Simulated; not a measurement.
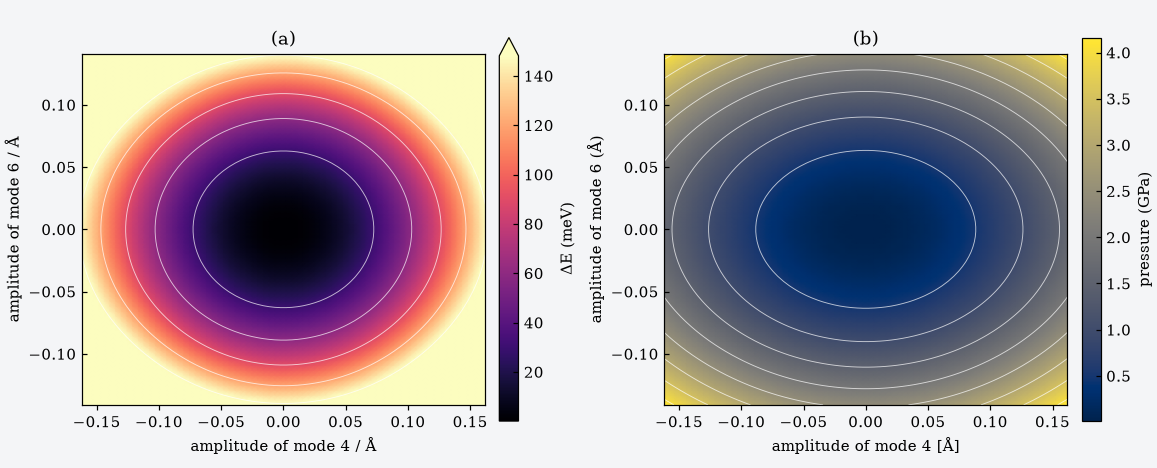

TiAl (P4/mmm, No. 123; 2 atoms in the cell). The energy is mapped over two normal modes frozen in (zone-centre modes of the 2-atom cell of this scan). Coordinates scanned: (1) amplitude of mode 4 (271 cm⁻¹), largest displacement; (2) amplitude of mode 6 (311 cm⁻¹), largest displacement. Nothing is relaxed (the cell and all other modes fixed). The scan uses a 7 × 7 grid; 16 points were computed and 33 follow by symmetry. Points are written as (first, second). Energies: meV per cell, counted from the lowest grid point. These are results of DFT PBEsol, scalar-relativistic, plane waves, PAW, not measurements. Settings: cutoff 520 eV, k-mesh 16×16×12 in the order of the run's cell vectors, gaussian smearing 0.15 eV, no spin polarisation.

Panel (a) is the energy; panel (b) is the computed pressure, in GPa.

The picture shows a smooth colour map with a few white contour lines, one colour for all values above the top of the scale. Between grid points the surface is interpolated.

### How does the pressure vary over the map, and what is it at the lowest grid point?

It runs from 0.01 GPa at (0.000 Å, 0.000 Å) to 4.16 GPa at (−0.162 Å, −0.141 Å). At the lowest grid point, (0.000 Å, 0.000 Å), it is 0.01 GPa.

PAW datasets: the set soft_1.

Cost: the run behind this (2 atoms in its input) needed 17 min (wall time) on one thread of Arm Neoverse N1. Launch command: `dft run input.yaml --threads 1 --pin off --max-ram 2048MiB --backend cpu --events-out ev --progress --plain --runs-dir out`. The host was shared with other jobs. The program was a development build.
